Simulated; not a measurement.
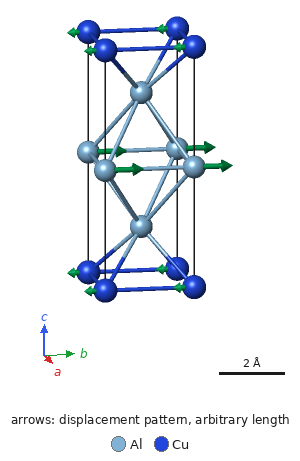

Phonons of a crystal of Al3Cu, space group P4/mmm (No. 123), at the zone centre. The optical levels lie at 97 (×2), 168 (×2), 197, 206 (×2), 251, 295 cm⁻¹. One mode is drawn. The green arrows give the relative displacements of the atoms. A ball-and-stick model of the cell of the calculation, seen slightly off an axis.

Level of theory: DFT PBEsol, scalar-relativistic, plane waves, PAW. (plane-wave cutoff 420 eV; k-point mesh 16 × 16 × 6; occupations fermi dirac; smearing width 0.15 eV; no spin polarisation)

The frequencies depend somewhat on the k-mesh and the smearing.

**To which level does it belong?**

The level at 97 cm⁻¹. This is the E_u mode (doubly degenerate; one member of the set is drawn), the lowest optical level, infrared-active by symmetry. The Al (2h) atoms hardly move; the Al (1b) sublattice moves against the Cu sublattice, along b; the kinetic energy is shared as Al 72 %, Cu 28 %. In this calculation the crystal has no gap, so free carriers would screen its infrared response.

A run of the PBEsol phonon calculation behind this took 2.4 min on one thread of Intel Xeon Platinum 8488C (Sapphire Rapids), with a peak memory of 1.4 GiB. The host was shared with other jobs. The program was a development build.
